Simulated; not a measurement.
Run report: Ti, single-point calculation (part 2 of 2)

Continued. System: Ti (slab, 16 atoms in the cell). Method: DFT, PBE, plane waves, PAW, PAW set soft_1, no spin polarisation; cutoff 420 eV, 4×4×1 k-mesh, Gaussian smearing of 0.1 eV. The structure derives from an entry of the Crystallography Open Database.

**What the program printed, continued**
```
SCF iter  47: F=—  HF=-39984.746387 eV  |F-HF|=—  |Δ(HF+E_count)|=   7.49e-8  Δρ=6.89e-6  dr2=3.93e-6  ethr=1.06e-9  p=-0.002 e·Å  D=-4.82e-4 V/Å  ΔV_dip=0.01 eV  dr2_dipole=1.44e-6  V_vac-E_F(+/−)=3.25/3.24 eV  ⟨swp⟩=2.0  Hψ=1294  notcnv=0  defer=22  κ⁻¹=9.3e-4(r=8)
SCF iter  48: F=—  HF=-39984.746388 eV  |F-HF|=—  |Δ(HF+E_count)|=   4.34e-8  Δρ=4.98e-6  dr2=6.14e-7  ethr=1.06e-9  p=-0.002 e·Å  D=-4.77e-4 V/Å  ΔV_dip=0.01 eV  dr2_dipole=1.30e-10  V_vac-E_F(+/−)=3.25/3.24 eV  ⟨swp⟩=1.6  Hψ=1193  notcnv=0  defer=22  κ⁻¹=1.8e-3(r=8)
SCF iter  49: F=—  HF=-39984.746387 eV  |F-HF|=—  |Δ(HF+E_count)|=   5.21e-8  Δρ=7.17e-6  dr2=2.56e-6  ethr=3.20e-10  p=-0.002 e·Å  D=-4.68e-4 V/Å  ΔV_dip=0.01 eV  dr2_dipole=6.61e-7  V_vac-E_F(+/−)=3.25/3.24 eV  ⟨swp⟩=2.9  Hψ=1499  notcnv=0  defer=22  κ⁻¹=2.1e-3(r=8)
SCF iter  50: F=—  HF=-39984.746387 eV  |F-HF|=—  |Δ(HF+E_count)|=   2.42e-8  Δρ=3.37e-6  dr2=3.09e-7  ethr=3.20e-10  p=-0.002 e·Å  D=-4.75e-4 V/Å  ΔV_dip=0.01 eV  dr2_dipole=3.33e-10  V_vac-E_F(+/−)=3.25/3.24 eV  ⟨swp⟩=2.2  Hψ=1387  notcnv=0  defer=22  κ⁻¹=4.6e-4(r=8)
SCF iter  51: F=—  HF=-39984.746388 eV  |F-HF|=—  |Δ(HF+E_count)|=   6.95e-8  Δρ=3.43e-6  dr2=3.46e-7  ethr=1.61e-10  p=-0.002 e·Å  D=-4.78e-4 V/Å  ΔV_dip=0.01 eV  dr2_dipole=1.58e-9  V_vac-E_F(+/−)=3.25/3.24 eV  ⟨swp⟩=2.5  Hψ=1465  notcnv=0  defer=22  κ⁻¹=9.0e-4(r=8)
SCF iter  52: F=-39984.746388 eV  HF=-39984.746388 eV  |F-HF|=1.25e-8  |Δ(HF+E_count)|=   1.61e-8  Δρ=1.67e-6  dr2=6.39e-8  ethr=5.21e-11  p=-0.002 e·Å  D=-4.78e-4 V/Å  ΔV_dip=0.01 eV  dr2_dipole=4.72e-10  V_vac-E_F(+/−)=3.25/3.24 eV  ⟨swp⟩=26.6  Hψ=7279  notcnv=0
SCF 1 converged in 52 iterations: F = -39984.746388 eV  dr2 = 6.39e-8
  greatest PAW one-centre occupation: 0.999 electrons in one spin orbital (limit 2), on the Ti atom at site 0 (counted from 0), in its partial waves of l = 0
```

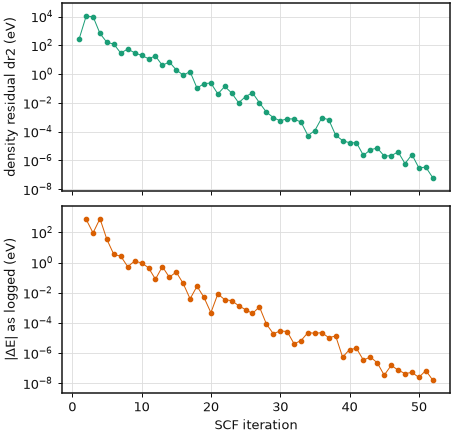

**Figure 1.** Convergence of the self-consistent field: density residual dr2 and size of the energy change against the SCF iteration. The residual falls unevenly and jumps up by a factor of two or more 8 times on the way down.

```
SCF converged after 52 iterations
Stability not checked: this state was not tested for a lower state beside it, because the mixer in use, unlike msr1, does not test its closes by its own steps (another_mixer; see scf.mixing.algorithm and scf.lower_state_search)
Free energy (F): -39984.746388 eV
Harris-Foulkes:  -39984.746388 eV  (|F-HF|=1.25e-8)
Internal energy: -39984.591874 eV  (E = F + TS)
E sigma→0 (E₀):  -39984.669131 eV
Entropy (-TS):   -0.154513 eV (-9.657 meV/atom)
Fermi energy:    2.175586 eV
Dipole field:    D = -0.000464 V/Å  (p = -0.002193 e·Å, saw-weighted, corrected)
Work function:   Φ+ = 3.2540 eV   Φ− = 3.2447 eV
Levels:          The Fermi level and band energies are counted from a zero that moves with the ramp; work functions are not
--- Per-component energies (eV) ---
  E_band       = -4631.273500
  E_kinetic    = 4486.779172
  E_local      = -141889.110199  (includes V_loc(G=0)·N_el)
  E_nonlocal   = 976.023549
  E_hartree    = 68445.619217
  E_xc         = -1844.660651
  E_vxc        = -2308.360972  (∫ρ·V_xc dr)
  E_paw        = -16678.199219  (= ΣΔE_a)
  E_vpaw       = -2787.846401  (= ΣTr[D̂ρ^β])
  E_aug_tail   = -0.001218  (compensation charges beyond the density's cutoff)
  E_efield     = 0.000001  (sawtooth field / dipole correction)
  E_vefield    = 0.002578  (∫n·V_field dr)
  E_ewald      = 46518.957475
  E_smearing   = -0.154513  (= −TS)
  E_closure    = 0.000000  (closes the sum)
  Σ components = -39984.746388   (vs F -39984.746388, Δ=0.00e0)
--- Forces (eV/Å), atoms counted from 1 ---
  atom   1  Ti     0.00000768    -0.00003676     0.57052237
  atom   2  Ti     0.00000789     0.00003669     0.57051754
  atom   3  Ti    -0.00000763    -0.00003675     0.57053878
  atom   4  Ti    -0.00000760     0.00003668     0.57055115
  atom   5  Ti    -0.00007516    -0.00001139    -0.53129443
  atom   6  Ti    -0.00007518     0.00001142    -0.53123141
  atom   7  Ti     0.00007503    -0.00001161    -0.53126520
  atom   8  Ti     0.00007520     0.00001159    -0.53126664
  atom   9  Ti     0.00000655     0.00002742     0.02823837
  atom  10  Ti     0.00000668    -0.00002734     0.02822885
  atom  11  Ti    -0.00000648     0.00002746     0.02824142
  atom  12  Ti    -0.00000679    -0.00002749     0.02823939
  atom  13  Ti    -0.00004061     0.00000503    -0.06750057
  atom  14  Ti    -0.00004066    -0.00000512    -0.06754414
  atom  15  Ti     0.00004059     0.00000479    -0.06753835
  atom  16  Ti     0.00004062    -0.00000500    -0.06751088
  max |Σ_I F_I| component: 7.38e-5 eV/Å
--- Band table (eV; the first three rows and the last of 10) ---
  k-point 0: bands = ["-54.8532", "-54.8391", "-54.8391", "-54.8292", "-54.7251", "-54.7076", "-54.7076", "-54.6975", "-54.1224", "-54.0821", "-54.0821", "-54.0714", "-53.9790", "-53.9790", "-53.9680", "-53.9471", "-31.2363", "-31.2363", "-31.2224", "-31.1851", "-31.1683", "-31.1683", "-31.1510", "-31.1510", "-31.1194", "-31.1194", "-31.0976", "-31.0610", "-31.0585", "-31.0585", "-31.0579", "-31.0579", "-31.0230", "-31.0230", "-30.9937", "-30.9937", "-30.9191", "-30.9191", "-30.8758", "-30.8758", "-30.5143", "-30.5143", "-30.5113", "-30.5113", "-30.4863", "-30.4826", "-30.4826", "-30.3756", "-30.3756", "-30.3753", "-30.3054", "-30.2936", "-30.2936", "-30.2057", "-30.1908", "-30.1908", "-30.1289", "-30.1289", "-30.1280", "-30.1280", "-30.1057", "-30.1057", "-30.0737", "-30.0737", "-3.0893", "-1.5286", "-0.2655", "-0.2655", "-0.2447", "-0.2447", "0.0413", "0.2511", "0.2570", "0.2611", "0.3181", "0.3181", "0.3184", "0.3266", "0.3266", "1.3011", "1.3036", "1.3378", "1.4870", "1.4870", "1.7922", "1.7922", "1.8070", "1.8070", "1.8186", "1.8186", "1.9611", "1.9611", "2.0040", "2.0040", "2.0414", "2.0414", "2.3789", "2.4935", "2.5331", "2.5331", "2.5353", "2.5353", "2.8728", "2.9497", "2.9497", "2.9699", "2.9699", "3.0884", "3.0884", "3.2089", "3.2158", "3.2158", "3.3748", "3.3748", "3.6668", "3.6668"]
  k-point 1: bands = ["-54.8511", "-54.8412", "-54.8377", "-54.8307", "-54.7226", "-54.7102", "-54.7061", "-54.6990", "-54.1175", "-54.0895", "-54.0806", "-54.0730", "-53.9774", "-53.9728", "-53.9696", "-53.9507", "-31.2339", "-31.2297", "-31.2240", "-31.1957", "-31.1614", "-31.1497", "-31.1490", "-31.1254", "-31.1164", "-31.1133", "-31.1012", "-31.0832", "-31.0560", "-31.0559", "-31.0435", "-31.0390", "-31.0231", "-31.0186", "-31.0165", "-30.9980", "-30.9418", "-30.9129", "-30.9023", "-30.8823", "-30.5225", "-30.5218", "-30.5104", "-30.5030", "-30.4887", "-30.4785", "-30.4750", "-30.4088", "-30.3685", "-30.3616", "-30.3155", "-30.3054", "-30.2789", "-30.1982", "-30.1818", "-30.1637", "-30.1337", "-30.1288", "-30.1255", "-30.1224", "-30.1102", "-30.1072", "-30.0878", "-30.0858", "-2.8323", "-1.3167", "-1.1116", "-0.2208", "-0.0667", "-0.0542", "0.1631", "0.3006", "0.3147", "0.3161", "0.3498", "0.4717", "0.4995", "0.5010", "0.5252", "1.3438", "1.3460", "1.3496", "1.3592", "1.3779", "1.4169", "1.6670", "1.6842", "1.8002", "1.8403", "1.8883", "1.8968", "1.9188", "2.0003", "2.0620", "2.0802", "2.1396", "2.2342", "2.3625", "2.4420", "2.4593", "2.5684", "2.6202", "2.7425", "2.7857", "2.9917", "3.0172", "3.0309", "3.0656", "3.1175", "3.1798", "3.2063", "3.2218", "3.3194", "3.3554", "3.3555", "3.4320"]
  k-point 2: bands = ["-54.8462", "-54.8461", "-54.8342", "-54.8342", "-54.7164", "-54.7164", "-54.7026", "-54.7025", "-54.1047", "-54.1047", "-54.0768", "-54.0768", "-53.9735", "-53.9735", "-53.9606", "-53.9606", "-31.2285", "-31.2285", "-31.2135", "-31.2135", "-31.1504", "-31.1504", "-31.1142", "-31.1142", "-31.1045", "-31.1045", "-31.0895", "-31.0895", "-31.0708", "-31.0708", "-31.0535", "-31.0535", "-31.0083", "-31.0083", "-30.9920", "-30.9920", "-30.9635", "-30.9635", "-30.8977", "-30.8977", "-30.5307", "-30.5307", "-30.5020", "-30.5020", "-30.4753", "-30.4753", "-30.4586", "-30.4586", "-30.3475", "-30.3475", "-30.3326", "-30.3326", "-30.2306", "-30.2305", "-30.1486", "-30.1486", "-30.1209", "-30.1209", "-30.1191", "-30.1191", "-30.1138", "-30.1138", "-30.1129", "-30.1129", "-2.1133", "-2.1133", "-0.7714", "-0.7714", "0.2934", "0.2934", "0.3037", "0.3037", "0.3067", "0.3067", "0.5172", "0.5172", "0.8805", "0.8805", "0.8815", "0.8815", "0.9556", "0.9556", "1.5078", "1.5078", "1.5099", "1.5099", "1.6648", "1.6648", "1.7159", "1.7159", "1.7462", "1.7462", "2.1190", "2.1190", "2.2541", "2.2541", "2.3452", "2.3452", "2.4103", "2.4103", "2.4532", "2.4532", "2.5156", "2.5156", "2.9647", "2.9647", "2.9886", "2.9886", "3.0766", "3.0766", "3.2176", "3.2176", "3.2968", "3.2968", "3.4093", "3.4093"]
  k-point 9: bands = ["-54.8402", "-54.8402", "-54.8402", "-54.8402", "-54.7095", "-54.7095", "-54.7095", "-54.7094", "-54.0917", "-54.0917", "-54.0916", "-54.0916", "-53.9662", "-53.9662", "-53.9662", "-53.9661", "-31.2194", "-31.2194", "-31.2194", "-31.2193", "-31.1079", "-31.1079", "-31.1079", "-31.1079", "-31.0859", "-31.0859", "-31.0859", "-31.0859", "-31.0735", "-31.0735", "-31.0735", "-31.0735", "-30.9882", "-30.9882", "-30.9881", "-30.9881", "-30.9701", "-30.9701", "-30.9701", "-30.9701", "-30.5071", "-30.5071", "-30.5071", "-30.5071", "-30.4455", "-30.4455", "-30.4455", "-30.4455", "-30.3819", "-30.3819", "-30.3819", "-30.3819", "-30.1915", "-30.1915", "-30.1914", "-30.1914", "-30.1295", "-30.1294", "-30.1294", "-30.1294", "-30.0904", "-30.0904", "-30.0904", "-30.0904", "-1.2541", "-1.2541", "-1.2541", "-1.2541", "0.0650", "0.0650", "0.0650", "0.0650", "1.0215", "1.0215", "1.0215", "1.0215", "1.0648", "1.0648", "1.0648", "1.0649", "1.1448", "1.1448", "1.1448", "1.1448", "1.4659", "1.4659", "1.4659", "1.4659", "1.5789", "1.5789", "1.5789", "1.5789", "2.0276", "2.0276", "2.0276", "2.0276", "2.1469", "2.1469", "2.1469", "2.1469", "2.3669", "2.3669", "2.3669", "2.3669", "2.8201", "2.8201", "2.8201", "2.8201", "2.9409", "2.9409", "2.9409", "2.9409", "3.0482", "3.0482", "3.0482", "3.0482"]
```

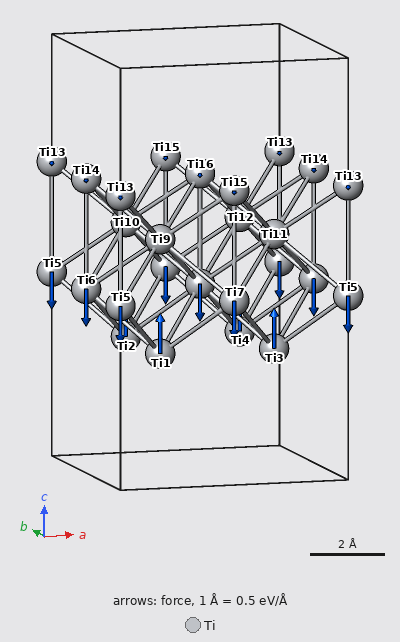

**Figure 2.** Forces on the atoms as blue arrows (ball-and-stick view of the cell of the calculation, with the vacuum cut short, seen slightly off an axis; atoms are numbered from 1 in the order of the input); the smallest are left out. The largest act on Ti1, Ti2, Ti3, Ti4 (0.57 eV/Å); Ti5, Ti6, Ti7, Ti8 (0.53 eV/Å). The geometry is not a stationary point of this energy.

The run was set up as follows.

**The input**
```yaml
crystal:
  lattice:
    - [6.5106718526, 0.0, 0.0]
    - [0.0, 6.5106718526, 0.0]
    - [0.0, 0.0, 20.1793674177]
  atoms:
    - { symbol: Ti, position: [0.25, 0.25, 0.1982222692] }
    - { symbol: Ti, position: [0.25, 0.75, 0.1982222692] }
    - { symbol: Ti, position: [0.75, 0.25, 0.1982222692] }
    - { symbol: Ti, position: [0.75, 0.75, 0.1982222692] }
    - { symbol: Ti, position: [0.0, 0.0, 0.2788822785] }
    - { symbol: Ti, position: [0.0, 0.5, 0.2788822785] }
    - { symbol: Ti, position: [0.5, 0.0, 0.2788822785] }
    - { symbol: Ti, position: [0.5, 0.5, 0.2788822785] }
    - { symbol: Ti, position: [0.25, 0.25, 0.3551865279] }
    - { symbol: Ti, position: [0.25, 0.75, 0.3551865279] }
    - { symbol: Ti, position: [0.75, 0.25, 0.3551865279] }
    - { symbol: Ti, position: [0.75, 0.75, 0.3551865279] }
    - { symbol: Ti, position: [0.0, 0.0, 0.4301109761] }
    - { symbol: Ti, position: [0.0, 0.5, 0.4301109761] }
    - { symbol: Ti, position: [0.5, 0.0, 0.4301109761] }
    - { symbol: Ti, position: [0.5, 0.5, 0.4301109761] }
  symmetry: { detect: false }
basis:
  ecutwfc: 420
kpoints:
  mp_grid: { grid: [4, 4, 1] }
hamiltonian:
  xc: pbe
  pseudopotentials: { kind: paw, paw: { folder: soft_1 } }
scf:
  occupations: { method: gaussian, width: 0.1 }
  mixing: { preconditioner: none }
output:
  forces: true
  eigenvalues: true
efield:
  axis: 3
  dipole_correction: true
  ramp_width: 0.04
```

Command:
```bash
dft run input.yaml --threads 4 --pin off --max-ram 12288MiB --backend cpu --events-out ev --progress --plain --runs-dir out
```

**Summary**

- outcome: converged
- electrons treated: 192
- free energy: −39984.7464 eV
- Fermi energy: 2.176 eV
- gap on the k-point mesh: none (metallic)
- largest force (length of the vector): 0.571 eV/Å
- hardware: 4 threads of Arm Neoverse V2, 24 GiB of memory available, shared host
- wall time: 2.3 min (CPU time 8.7 min)
- peak memory: 2.2 GiB

**Notes**

Settings noted for this run: scf.mixing.preconditioner set to none; crystal.symmetry set to {"detect": false}.
